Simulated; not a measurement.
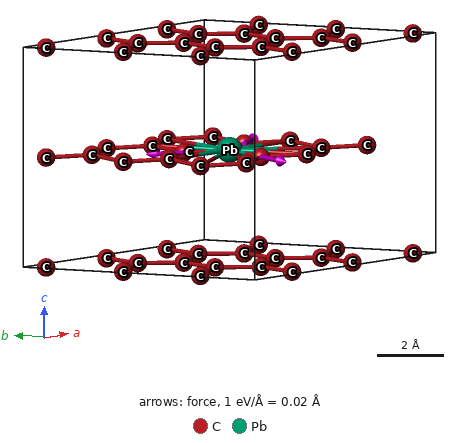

Starting geometry of a defect cell of composition PbC₃₅ (cell charge −2) with the computed forces as purple arrows. Style: ball-and-stick. Shown: the cell of the calculation (origin shifted), from a free direction.

Level of theory: DFT, PBE, plane-wave PAW, default files, scalar-relativistic. Settings: plane-wave cutoff 420 eV; k-point mesh 3 × 3 × 3; occupations fermi dirac; smearing width 0.01 eV; no spin polarisation; atoms relaxed in a fixed cell; force threshold 0.03 eV/Å; at most 40 steps.

Is this structure relaxed? If not, where do the atoms go?

It isn't relaxed: the largest force vector, on C atoms, is 59.10 eV/Å. The final displacements have little in common with the starting forces (cosine between the two patterns 0.14). The atom that moves furthest is the Pb atom (1.26 Å along +c). Largest moves by element: Pb 1.26 Å, C 0.44 Å. The cell stays as it was. Among the contacts that change: C–Pb 3.682 → 2.829 Å, C–Pb 3.651 → 2.838 Å, C–Pb 1.426 → 2.138 Å, C–Pb 2.470 → 2.959 Å. Bond angles that change, for instance: C–Pb–C 119.9° → 78.7°, Pb–C–C 119.9° → 112.6°, C–C–C 119.9° → 127.2°. The energy falls by 35.794 eV per cell of the calculation in 12 accepted moves (14 points after the start). The largest force component goes from 59 to 0.024 eV/Å. The line search rejected the trial step at point 9 of the run, counted from 0. 1 step only repeated the SCF at the same geometry.

Limits of the set-up: the periodic images lie only 6.8 Å apart, so the values are limited by the cell's size; the cell is charged, on a uniform background, and energies carry no finite-size correction.

Timing: the run behind this (36 atoms in its input) took 8.2 min (wall time) on one thread of Arm Neoverse V1. Command: `dft run input.yaml --threads 1 --pin off --max-ram 2560MiB --backend cpu --events-out ev --progress --plain --runs-dir out`. The host was shared with other jobs. The program was a development build.
